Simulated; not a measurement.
# Calculations on ZrO₂

**1. Relaxation**

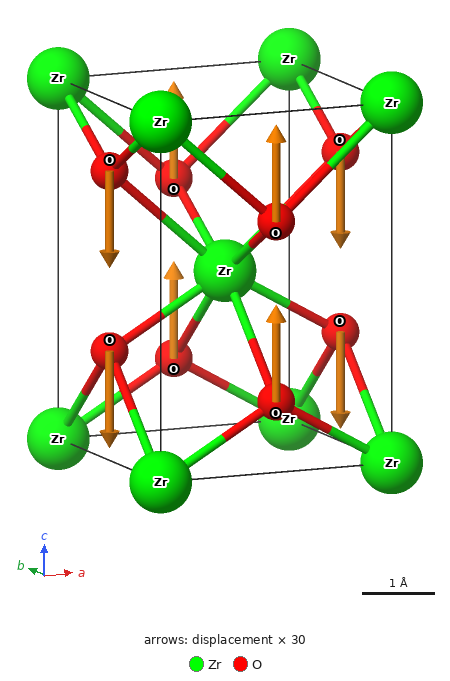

This is a relaxation of a crystal of ZrO2 (set up in P4_2/nmc). The starting structure is drawn; orange arrows show the displacements, 30 times their true length.

A ball-and-stick model of the cell of the calculation, seen slightly off an axis.

Case: equal strain along all axes, cell held, atoms relaxed: -1.5 %.

The calculation used DFT r2SCAN, scalar-relativistic, plane waves, PAW. (plane-wave cutoff 500 eV; k-point mesh 6 × 6 × 6; occupations gaussian; smearing width 0.02 eV; no spin polarisation; atoms relaxed in a fixed cell; force threshold 0.008 eV/Å; at most 40 steps)

> Atoms of which element are displaced furthest, and by how much?

Oxygen: up to 0.046 Å, against 0.000 Å for zirconium.

> Describe the change and its energy.

Over 3 geometry steps the energy falls by 22.9 meV per cell of the calculation. The largest force component goes from 0.26 to under 0.0001 eV/Å. The largest moves, 0.046 Å, are those of O atoms. Zr stays in place. The cell doesn't change. Near-neighbour distances that change, for instance: O–Zr 2.363 → 2.333 Å, O–Zr 2.043 → 2.066 Å. Among the angles between lasting bonds that change: Zr–O–Zr 120.5° → 118.3°. The space group stays P4_2/nmc (No. 137).

**2. Relaxation**

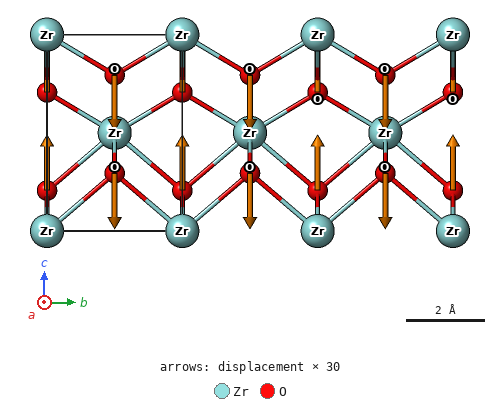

A relaxation of solid ZrO2 (set up in P4_2/nmc). The starting structure is drawn; orange arrows show the displacements, 30 times their true length.

A ball-and-stick model of the cell of the calculation, repeated 1 × 3 × 1 with one cell outlined, seen along the a axis.

Case: equal strain along all axes, cell held, atoms relaxed: -3.0 %.

Computed with DFT r2SCAN, scalar-relativistic, plane waves, PAW. Settings: plane-wave cutoff 500 eV; k-point mesh 6 × 6 × 6; occupations gaussian; smearing width 0.02 eV; no spin polarisation; atoms relaxed in a fixed cell; force threshold 0.008 eV/Å; at most 40 steps.

Which element moves most?

Oxygen: up to 0.049 Å, against 0.000 Å for zirconium.

Describe the change and its energy.

The largest moves, 0.049 Å, are those of O atoms. Zr stays in place. The lattice vectors keep their values. Among the contacts that change: O–Zr 2.297 → 2.266 Å, O–Zr 2.035 → 2.060 Å. Among the angles between lasting bonds that change: Zr–O–Zr 118.3° → 116.0°. The space group stays P4_2/nmc (No. 137). Over 3 geometry steps the energy falls by 3.5 meV per atom. The largest force component goes from 0.24 to 0.00019 eV/Å. Cost: 45 s on 1 thread of Arm Neoverse V2, with other jobs on the host, peak memory 0.5 GiB.

**3. A change**

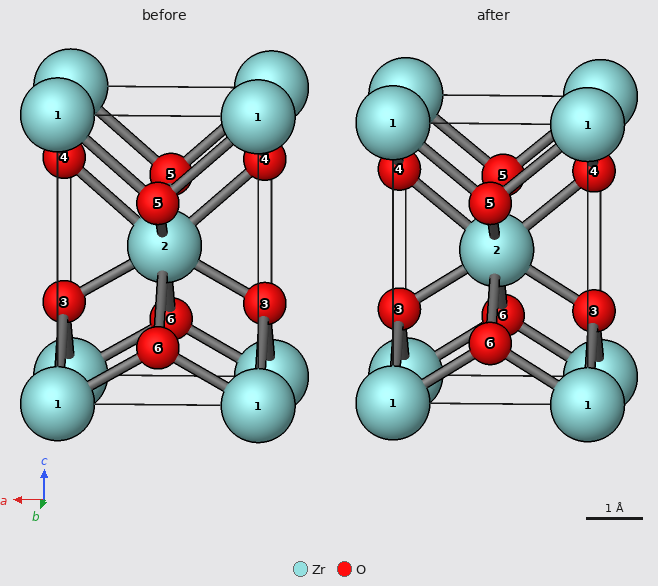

Left: solid ZrO2 (set up in P4_2/nmc). Right: the same structure after one change, at the same scale. The picture is a ball-and-stick view of the cell of the calculation, seen from a free direction.

These are results of DFT r2SCAN, scalar-relativistic, plane waves, PAW, not measurements. Settings: plane-wave cutoff 500 eV; k-point mesh 6 × 6 × 6; occupations gaussian; smearing width 0.02 eV; no spin polarisation.

Q: Which change leads from the left to the right?

A: Equal strain along all axes, −3.0 %, is applied. The cell is then held and the atoms relaxed.

Q: How do the computed properties respond?

A: Energy change: +62.5 meV per atom. Pressure: 0.0 GPa before, 22.1 GPa after. The principal stresses (compression positive) are 17.3 GPa along c and 24.6 GPa across it. Cell: a = b 3.601 → 3.493 Å (−3.0 %), c 5.228 → 5.071 Å (−3.0 %). Volume −8.7 %. The largest moves relative to the cell, 0.094 Å, are those of O3, O4, O5 and O6. O4 goes along −c. Zr stays in place. Among the bonded contacts that change: O–Zr 2.399 → 2.266 Å, O–Zr 2.074 → 2.060 Å. The space group stays P4_2/nmc (No. 137).
